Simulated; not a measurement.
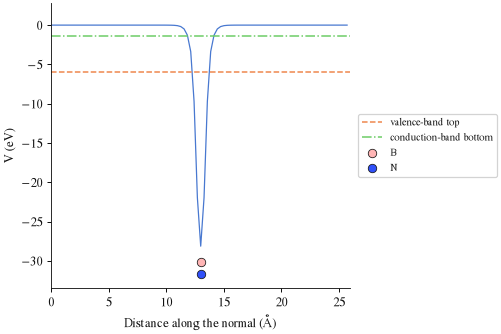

Plane-averaged electrostatic potential energy of an electron across the slab; circles at the bottom mark the heights of the atoms (positions after relaxation).

System: BN (slab), 2 atoms in the cell, strain along x +0.050, atoms relaxed. Starting structure of the relaxation:

```yaml
crystal:
  lattice:
    - [2.63419, 0.00144, 0.00000]
    - [1.31577, 2.17337, 0.00000]
    - [0.00000, 0.00000, 26.00000]
  atoms:
    - { symbol: B, position: [0.49998, 0.49998, 0.50000] }
    - { symbol: N, position: [0.83332, 0.83332, 0.50000] }
```

Level of theory: DFT PBE+D3(BJ), scalar-relativistic, plane waves, PAW, no spin polarisation, 10×10×1 k mesh, 420 eV cutoff.

What are the ionisation potential and the electron affinity of the slab?

Answer. From the vacuum level at the right face the ionisation potential is 5.91 eV and the electron affinity 1.41 eV; the left face gives the same. The slab's gap, their difference before rounding, is 4.50 eV. The two vacuum levels agree, so the slab has no net dipole along its normal.

How thick are slab and vacuum?

Answer. It is one flat layer of atoms in a cell 26.0 Å high.

Run time: the PBE+D3(BJ) relaxation behind this (2 atoms in its input) took 41 s (wall time) on one thread (processor not recorded). The command was `dft run input.yaml --threads 1 --pin off --max-ram 3072MiB --backend cpu --events-out ev --progress --plain --runs-dir out`. The program was a development build.
